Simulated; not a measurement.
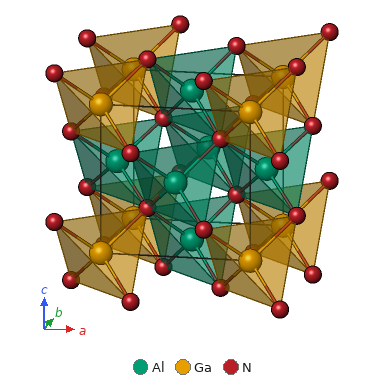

System: Al₃GaN₄, space group P-43m (No. 215). The picture shows the cell.

Starting cell:
```yaml
crystal:
  lattice:
    - [4.40714, 0.00000, 0.00000]
    - [0.00000, 4.40714, 0.00000]
    - [0.00000, 0.00000, 4.40714]
  atoms:
    - { symbol: Al, position: [0.50000, 0.50000, 0.00000] }
    - { symbol: Al, position: [0.50000, 0.00000, 0.50000] }
    - { symbol: Al, position: [0.00000, 0.50000, 0.50000] }
    - { symbol: Ga, position: [0.00000, 0.00000, 0.00000] }
    - { symbol: N, position: [0.74471, 0.74471, 0.25529] }
    - { symbol: N, position: [0.74471, 0.25529, 0.74471] }
    - { symbol: N, position: [0.25529, 0.74471, 0.74471] }
    - { symbol: N, position: [0.25529, 0.25529, 0.25529] }
```

Method: elastic stress-strain coefficients at zero temperature from small strains of the given cell, Voigt order xx yy zz yz xz xy, Cartesian axes of the cell vectors; plane waves with PAW datasets, Γ-centred k mesh. Level: PBEsol, no spin polarisation.

- wave cutoff: 420 eV
- k mesh: 6×6×6
- occupations: fixed
- ions: relaxed
- strain amplitude: 0.002

Describe the result: the stiffness matrix in Voigt order.

All six eigenvalues of the matrix are positive (the least is 127 GPa), so the crystal is mechanically stable. Over all directions E runs from 172 to 396 GPa, a ratio of 2.3. E is 172 GPa along x, y and z alike, and 396 GPa along the body diagonal x + y + z. The Hill averages are K = 197 GPa and G = 115 GPa, Poisson's ratio 0.26; K/G = 1.72.

Stiffness matrix C (GPa), Voigt order:
```tsv
	xx	yy	zz	yz	xz	xy
xx	281.8	154.7	154.7	0.0	0.0	0.0
yy	154.7	281.8	154.7	0.0	0.0	0.0
zz	154.7	154.7	281.8	0.0	0.0	0.0
yz	0.0	0.0	0.0	170.0	0.0	0.0
xz	0.0	0.0	0.0	0.0	170.0	0.0
xy	0.0	0.0	0.0	0.0	0.0	170.0
```

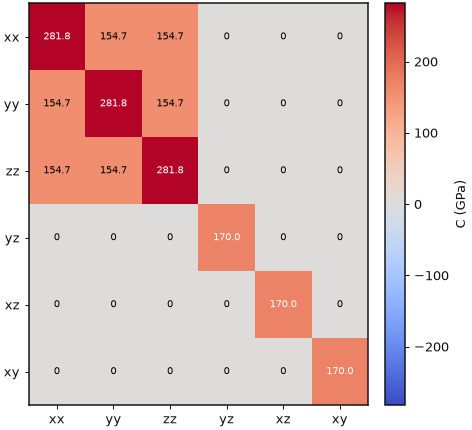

A run of the PBEsol elastic-constant calculation behind this (8 atoms in its input) took 2.2 min on 2 threads of Intel Xeon at 2.7 GHz, with a peak memory of 0.52 GiB. The command was `dft run input.yaml --threads 2 --pin off --max-ram 7168MiB --backend cpu --events-out ev --progress --plain --runs-dir out`. The host was shared with other jobs. The program was a development build.
